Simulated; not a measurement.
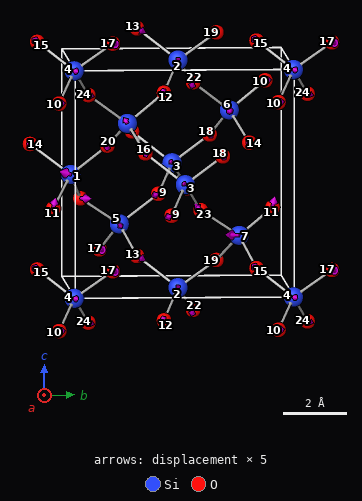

A relaxation of crystalline SiO2 (set up in P1). The starting structure is drawn; purple arrows show the displacements, 5 times their true length.

A ball-and-stick model of the cell of the calculation, seen from a free direction.

Computed with DFT PBEsol, scalar-relativistic, plane waves, PAW. Set-up: plane-wave cutoff 420 eV; k-point mesh 2 × 2 × 2; occupations gaussian; smearing width 0.02 eV; mesh shifted by (0.5, 0.5, 0.5); no spin polarisation; atoms relaxed in a fixed cell; force threshold 0.03 eV/Å; at most 25 steps.

### Describe the change and its energy.

The largest move is that of a Si atom, 0.12 Å roughly along [−1 −1 0]. Largest moves by element: Si 0.12 Å, O 0.09 Å. The cell stays as it was. Some distances before and after: O–Si 1.713 → 1.619 Å, O–Si 1.529 → 1.619 Å, O–Si 1.549 → 1.619 Å, O–Si 1.680 → 1.619 Å. Bond angles that change, for instance: O–Si–O 118.1° → 108.7°, Si–O–Si 137.2° → 145.4°, Si–O–Si 152.4° → 145.5°. Within 0.06 Å the space group is P1 at the start and I-42d at the end; at a tighter tolerance small leftover displacements or strains of the cell lower it. After 3 accepted moves (4 points after the start) the energy has fallen by 61.4 meV per atom. Largest force component: 5.4 eV/Å at the start, 0.0018 eV/Å at the end. 1 step only repeated the SCF at the same geometry.

Run time: the PBEsol relaxation behind this (24 atoms in its input) took 12 s on 8 threads of Arm Neoverse V2, with a peak memory of 0.84 GiB. Launch command: `dft run input.yaml --threads 8 --pin off --max-ram 16384MiB --backend cpu --events-out ev --progress --plain --runs-dir out`. The host was shared, and the program was a development build.
